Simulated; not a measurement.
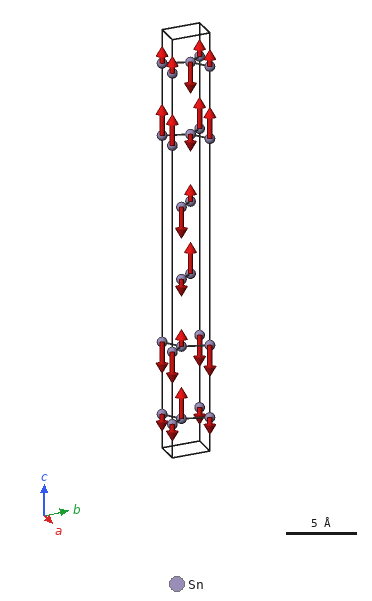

This is a relaxation of a crystal of Sn (a generated structure, set up in R-3m) (coarse preliminary run). The starting structure is drawn; red arrows show the displacements (the part carried along by the change of the cell is left out), 2 times their true length.

The picture is a ball-and-stick view of the conventional cell (3 times the calculation's cell), seen slightly off an axis. Lengths and directions refer to the drawn axes.

Case: C → Sn on all its sites, cell and atoms relaxed.

Level of theory: DFT LDA, scalar-relativistic, plane waves, PAW. (plane-wave cutoff 420 eV; k-point mesh 6 × 6 × 6; occupations gaussian; smearing width 0.1 eV; no spin polarisation; cell and atoms relaxed; force threshold 0.05 eV/Å; at most 60 steps)

> Describe the change and its energy.

After 19 accepted moves (21 points after the start) the energy has fallen by 22.617 eV per cell of the calculation. The largest force component goes from 0.033 to 0.016 eV/Å. The pressure goes from 100.41 to −0.09 GPa. The line search rejected the trial step at point 16 of the run, counted from 0. At 1 point the geometry stayed and the basis and grid were re-selected for the new cell (energy shift of 4.1 meV per cell of the calculation at most each time). The largest moves relative to the cell, 1.17 Å, are those of Sn atoms. Cell: a = b 3.603 → 3.993 Å (+10.8 %), c 30.546 → 25.808 Å (−15.5 %). Volume +3.8 %. Near-neighbour distances that change, for instance: Sn–Sn 5.669 → 3.133 Å, Sn–Sn 4.906 → 2.858 Å, Sn–Sn 2.080 → 2.932 Å. New near contacts form, among them: Sn–Sn (4.91 → 2.86 Å), Sn–Sn (5.67 → 3.13 Å). Among the angles between lasting bonds that change: Sn–Sn–Sn 120.0° → 85.8°. The space group stays R-3m (No. 166).

Cost: the LDA cell relaxation behind this (4 atoms in its input) took 2.5 min of wall time on one thread of Intel Xeon Platinum 8488C (Sapphire Rapids), with a peak memory of 0.43 GiB. Command: `dft run input.yaml --threads 1 --pin off --max-ram 2560MiB --backend cpu --events-out ev --progress --plain --runs-dir out`. The host was shared with other jobs. The program was a development build.
